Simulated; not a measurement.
SiC: geometry relaxation (part 3 of 3)

The same run, continued: SiC (slab, 12 atoms in the cell); DFT r2SCAN, scalar-relativistic, plane waves, PAW, no spin polarisation; cutoff 500 eV, 9×5×1 k-mesh, Gaussian smearing of 0.05 eV. The structure derives from an entry of the Crystallography Open Database. The input holds or restrains some coordinates. It belongs to a series of runs on one base structure; here: clean slab, lower half held.

**Output, continued**
```
  k-point 1: bands = ["-16.4539", "-15.3347", "-13.8817", "-13.6778", "-12.5927", "-11.4772", "-8.5096", "-8.2902", "-7.5654", "-6.2593", "-5.5477", "-4.9952", "-3.8837", "-3.6396", "-3.0945", "-2.3496", "-2.1989", "-2.0447", "-2.0424", "-1.8849", "-1.3205", "-1.0810", "-0.4323", "-0.3961", "1.3407", "2.4297", "3.0968", "3.7536", "4.6047", "5.1335", "5.3560", "5.5127", "5.9429", "6.2664", "6.7242", "6.8767"]
  k-point 2: bands = ["-15.8923", "-15.0349", "-14.5907", "-13.9221", "-13.0714", "-12.2693", "-8.1672", "-7.3927", "-6.3320", "-5.9920", "-4.7863", "-4.2116", "-3.9320", "-3.7020", "-3.5132", "-2.8767", "-2.6372", "-2.4827", "-2.2427", "-2.1885", "-1.5780", "-1.1744", "-0.8058", "-0.6358", "0.9474", "2.1597", "3.4421", "3.8059", "4.7342", "5.2257", "5.7142", "5.9690", "6.0397", "6.3619", "6.5179", "6.7092"]
  k-point 14: bands = ["-13.5993", "-13.0807", "-12.7302", "-12.4358", "-12.0567", "-11.0972", "-8.9284", "-8.7711", "-8.5698", "-8.3225", "-7.8910", "-7.2317", "-5.0545", "-4.3953", "-3.9746", "-3.8884", "-3.5521", "-3.3283", "-3.0092", "-2.7173", "-2.4868", "-2.3996", "-0.9890", "-0.2043", "0.6205", "1.3512", "3.7900", "3.9615", "4.3936", "4.5865", "5.1188", "5.3736", "5.9186", "6.2418", "6.7261", "7.0129"]
--- Relaxed structure (6 steps of the walk, 6 accepted, 0 SCFs on fresh bases) ---
  F+E_penalty+E_count = -5342.20958495 eV   max|allowed force component| = 5.319e-3 eV/Å
  atoms:
    - { symbol: Si, position: [0.0, 0.9953971174999999, 0.3661563601999999] }
    - { symbol: C, position: [0.0, 0.6196028825, 0.3661563601999999] }
    - { symbol: Si, position: [0.49999999999999994, 0.4953971175, 0.40439740009999997] }
    - { symbol: C, position: [0.49999999999999994, 0.1196028825, 0.40439740009999997] }
    - { symbol: Si, position: [0.49999999999999994, 0.9953971174999999, 0.48087947999999997] }
    - { symbol: C, position: [0.49999999999999994, 0.6196028825, 0.48087947999999997] }
    - { symbol: Si, position: [-5.197345429242489e-19, 0.4925453749740733, 0.5177225538863491] }
    - { symbol: C, position: [-9.091760295780591e-20, 0.11910402476918357, 0.5181956368571556] }
    - { symbol: Si, position: [1.819112572723826e-18, 1.0053784449944103, 0.5982914846771951] }
    - { symbol: C, position: [2.1863395644083444e-18, 0.6315991555913736, 0.5969505641941112] }
    - { symbol: Si, position: [0.49999999999999994, 0.473310062610025, 0.6226299696165782] }
    - { symbol: C, position: [0.49999999999999994, 0.13268893288767117, 0.6293163873615119] }
```

**Trajectory as extended XYZ (Å, eV, eV/Å), 6 frames, from step=1 to step=6**
```
12
Lattice="3.0752 0.0000 0.0000 0.0000 5.0482 0.0000 0.0000 0.0000 23.2141" Properties=species:S:1:pos:R:3:forces:R:3 step=1 energy=-5341.46758
Si    0.0000    5.0249    8.5000    0.0000  -2.6643   1.9115
C     0.0000    3.1279    8.5000    0.0000   1.5541   1.3601
Si    1.5376    2.5008    9.3877    0.0000   0.9422  -2.5996
C     1.5376    0.6038    9.3877    0.0000   0.6298  -1.1305
Si    1.5376    5.0249   11.1632    0.0000  -0.5627   0.1749
C     1.5376    3.1279   11.1632    0.0000   0.1012   0.6796
Si    0.0000    2.5008   12.0509    0.0000  -0.5627  -0.1748
C     0.0000    0.6038   12.0509    0.0000   0.1012  -0.6797
Si    0.0000    5.0249   13.8264    0.0000   0.9422   2.5996
C     0.0000    3.1279   13.8264    0.0000   0.6298   1.1303
Si    1.5376    2.5008   14.7141    0.0000  -2.6643  -1.9115
C     1.5376    0.6038   14.7141    0.0000   1.5540  -1.3602
12
Lattice="3.0752 0.0000 0.0000 0.0000 5.0482 0.0000 0.0000 0.0000 23.2141" Properties=species:S:1:pos:R:3:forces:R:3 step=2 energy=-5342.00207
Si    0.0000    5.0249    8.5000    0.0000  -2.6705   1.9107
C     0.0000    3.1279    8.5000    0.0000   1.5584   1.3662
Si    1.5376    2.5008    9.3877    0.0000   0.9501  -2.6595
C     1.5376    0.6038    9.3877    0.0000   0.6162  -1.1461
Si    1.5376    5.0249   11.1632    0.0000  -0.5219   0.2277
C     1.5376    3.1279   11.1632    0.0000   0.0882   0.4756
Si    0.0000    2.4941   12.0324    0.0000  -0.2250  -0.5945
C     0.0000    0.6035   12.0477    0.0000   0.2527  -0.4718
Si    0.0000    5.0936   13.8663    0.0000   0.2727   0.8861
C     0.0000    3.2047   13.7799    0.0000  -0.0022   1.4741
Si    1.5376    2.4709   14.5329    0.0000  -1.7335  -0.7469
C     1.5376    0.6601   14.6708    0.0000   1.4135  -0.7210
12
Lattice="3.0752 0.0000 0.0000 0.0000 5.0482 0.0000 0.0000 0.0000 23.2141" Properties=species:S:1:pos:R:3:forces:R:3 step=3 energy=-5342.14637
Si    0.0000    5.0249    8.5000    0.0000  -2.6608   1.9270
C     0.0000    3.1279    8.5000    0.0000   1.5491   1.3760
Si    1.5376    2.5008    9.3877    0.0000   0.9340  -2.7334
C     1.5376    0.6038    9.3877    0.0000   0.5995  -1.2025
Si    1.5376    5.0249   11.1632    0.0000  -0.5359   0.1160
C     1.5376    3.1279   11.1632    0.0000   0.0864   0.5692
Si    0.0000    2.4841   12.0207    0.0000   0.2343  -0.0451
C     0.0000    0.6045   12.0300    0.0000  -0.0561   0.0673
Si    0.0000    5.1021   13.8971    0.0000  -0.7899  -0.2189
C     0.0000    3.1905   13.8592    0.0000  -0.0623   0.1639
Si    1.5376    2.3515   14.4429    0.0000   2.2181  -0.2250
C     1.5376    0.6876   14.6146    0.0000  -1.5154   0.2064
12
Lattice="3.0752 0.0000 0.0000 0.0000 5.0482 0.0000 0.0000 0.0000 23.2141" Properties=species:S:1:pos:R:3:forces:R:3 step=4 energy=-5342.20820
Si    0.0000    5.0249    8.5000    0.0000  -2.6589   1.9361
C     0.0000    3.1279    8.5000    0.0000   1.5446   1.3814
Si    1.5376    2.5008    9.3877    0.0000   0.9278  -2.7491
C     1.5376    0.6038    9.3877    0.0000   0.6009  -1.2168
Si    1.5376    5.0249   11.1632    0.0000  -0.4843   0.1094
C     1.5376    3.1279   11.1632    0.0000   0.1096   0.5709
Si    0.0000    2.4896   12.0208    0.0000  -0.0781  -0.0929
C     0.0000    0.6022   12.0326    0.0000  -0.0240  -0.0598
Si    0.0000    5.0684   13.8877    0.0000   0.0399   0.0164
C     0.0000    3.1836   13.8515    0.0000  -0.0766   0.0969
Si    1.5376    2.3783   14.4470    0.0000   0.0076   0.0338
C     1.5376    0.6578   14.6136    0.0000   0.0938  -0.0268
12
Lattice="3.0752 0.0000 0.0000 0.0000 5.0482 0.0000 0.0000 0.0000 23.2141" Properties=species:S:1:pos:R:3:forces:R:3 step=5 energy=-5342.20945
Si    0.0000    5.0249    8.5000    0.0000  -2.6589   1.9358
C     0.0000    3.1279    8.5000    0.0000   1.5447   1.3822
Si    1.5376    2.5008    9.3877    0.0000   0.9272  -2.7527
C     1.5376    0.6038    9.3877    0.0000   0.5999  -1.2160
Si    1.5376    5.0249   11.1632    0.0000  -0.5082   0.0920
C     1.5376    3.1279   11.1632    0.0000   0.1007   0.5774
Si    0.0000    2.4875   12.0196    0.0000  -0.0203  -0.0275
C     0.0000    0.6010   12.0303    0.0000   0.0155  -0.0026
Si    0.0000    5.0761   13.8896    0.0000  -0.0127   0.0047
C     0.0000    3.1883   13.8560    0.0000  -0.0076   0.0378
Si    1.5376    2.3882   14.4537    0.0000   0.0103  -0.0027
C     1.5376    0.6687   14.6134    0.0000   0.0093  -0.0285
12
Lattice="3.0752 0.0000 0.0000 0.0000 5.0482 0.0000 0.0000 0.0000 23.2141" Properties=species:S:1:pos:R:3:forces:R:3 step=6 energy=-5342.20958
Si    0.0000    5.0249    8.5000    0.0000  -2.6588   1.9360
C     0.0000    3.1279    8.5000    0.0000   1.5446   1.3825
Si    1.5376    2.5008    9.3877    0.0000   0.9274  -2.7574
C     1.5376    0.6038    9.3877    0.0000   0.5990  -1.2183
Si    1.5376    5.0249   11.1632    0.0000  -0.5107   0.0822
C     1.5376    3.1279   11.1632    0.0000   0.0988   0.5774
Si    0.0000    2.4865   12.0185    0.0000   0.0017   0.0021
C     0.0000    0.6013   12.0295    0.0000  -0.0026  -0.0009
Si    0.0000    5.0753   13.8888    0.0000   0.0038  -0.0053
C     0.0000    3.1884   13.8577    0.0000  -0.0003   0.0014
Si    1.5376    2.3893   14.4538    0.0000  -0.0034   0.0006
C     1.5376    0.6698   14.6090    0.0000   0.0005  -0.0003
```

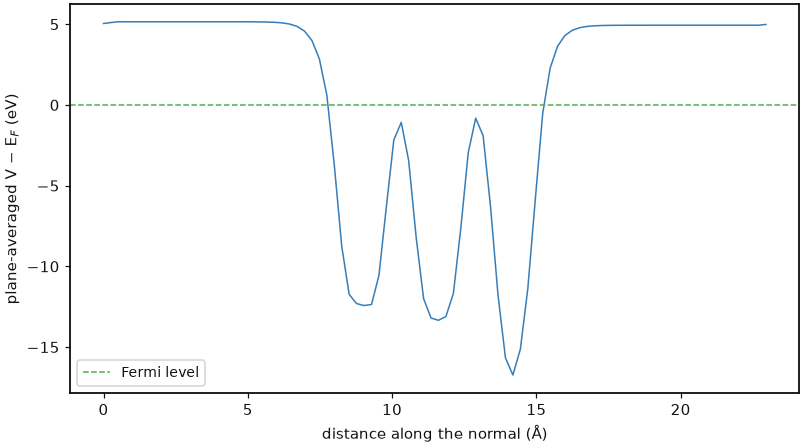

Plane average of the electrostatic potential energy of an electron across the cell, from the Fermi level. The vacuum level lies 4.94 eV above the Fermi level on the upper side and 5.15 eV on the lower.

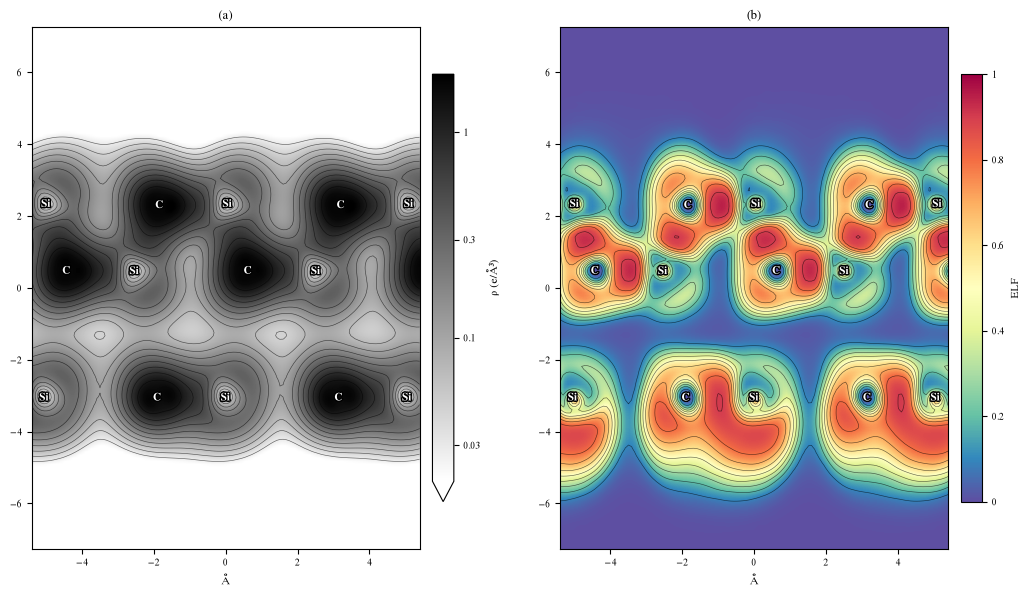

(a) valence electron density; (b) electron localisation function on the (100) plane of the calculation cell, a cut from vacuum to vacuum. Atoms in the plane: Si and C. The density dies away to nearly zero in the vacuum. In a PAW calculation such maps are meaningful between the atoms, not at the nuclei.

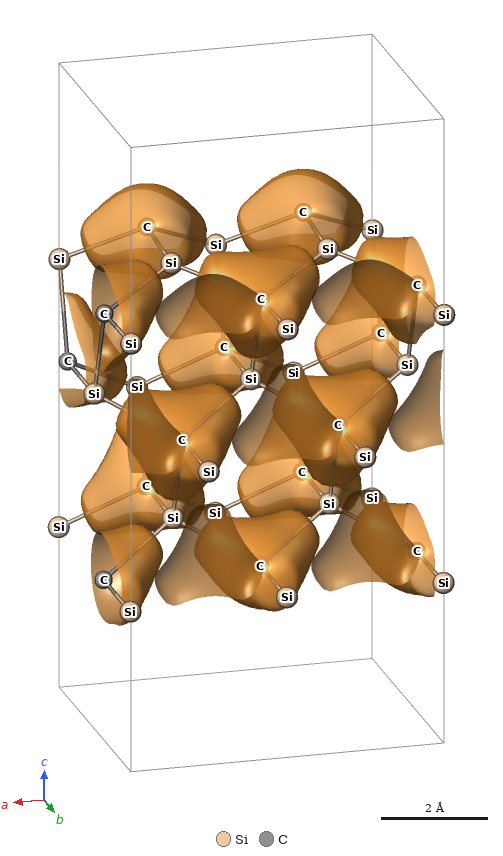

Isosurface of the valence electron density at 0.5 e/Å³ (orange), seen at an oblique angle. Sticks mark near contacts. At this value the density breaks into separate islands; it holds about 55 % of the electrons treated as valence. On the grid the lowest density along these lines, outside the cores, is 0.94 e/Å³ (Si–C, 1.73 Å), 0.79 e/Å³ (Si–C, 1.82 Å), 0.73 e/Å³ (Si–C, 1.87 Å) and 0.62 e/Å³ (Si–C, 1.95 Å).

This output came from the following input.

**The input**
```yaml
crystal:
  lattice:
    - [3.0751950066, 0.0, 0.0]
    - [0.0, 5.0481668562, 0.0]
    - [0.0, 0.0, 23.2141263271]
  atoms:
    - { symbol: Si, position: [0.0, 0.9953971175, 0.3661563602] }
    - { symbol: C, position: [0.0, 0.6196028825, 0.3661563602] }
    - { symbol: Si, position: [0.5, 0.4953971175, 0.4043974001] }
    - { symbol: C, position: [0.5, 0.1196028825, 0.4043974001] }
    - { symbol: Si, position: [0.5, 0.9953971175, 0.48087948] }
    - { symbol: C, position: [0.5, 0.6196028825, 0.48087948] }
    - { symbol: Si, position: [0.0, 0.4953971175, 0.51912052] }
    - { symbol: C, position: [0.0, 0.1196028825, 0.51912052] }
    - { symbol: Si, position: [0.0, 0.9953971175, 0.5956025999] }
    - { symbol: C, position: [0.0, 0.6196028825, 0.5956025999] }
    - { symbol: Si, position: [0.5, 0.4953971175, 0.6338436398] }
    - { symbol: C, position: [0.5, 0.1196028825, 0.6338436398] }
basis:
  ecutwfc: 500
kpoints:
  mp_grid: { grid: [9, 5, 1] }
hamiltonian:
  xc: r2scan
scf:
  occupations: { method: gaussian, width: 0.05 }
output:
  forces: true
  eigenvalues: true
  write_density: true
  write_potential: true
  elf: true
  volumetric_format: npy
relax:
  adjacent_minimum: "off"
  f_tol: 0.03
  max_steps: 70
  constraints: [{ sites: [0, 1, 2, 3, 4, 5] }]
efield:
  axis: 3
  dipole_correction: true
  ramp_width: 0.04
```

Launch command:
```bash
dft run input.yaml --threads 2 --pin off --max-ram 5120MiB --backend cpu --events-out ev --progress --plain --runs-dir out
```

**Key numbers**

| quantity | value |
| --- | --- |
| outcome | converged under the restraints of the input |
| electrons treated | 48 |
| free energy | −5342.2096 eV |
| vacuum level above the Fermi level, top face | 4.94 eV |
| vacuum level above the Fermi level, bottom face | 5.15 eV |
| Fermi energy | 0.209 eV |
| gap on the k-point mesh | 0.82 eV |
| final volume | 360.38 Å³ |
| vacuum level above the Fermi level (upper face) | 4.94 eV |
| largest force (length of the vector) at the end, held atoms and coordinates included | 3.289 eV/Å |
| hardware | 2 threads of Arm Neoverse V2, 24 GiB of memory available, shared host |
| wall time | 2.9 min (CPU time 5.8 min) |
| peak memory | 1.3 GiB |

**Remarks**

The program warns: the exchange-correlation potential is rough where the density is thin.
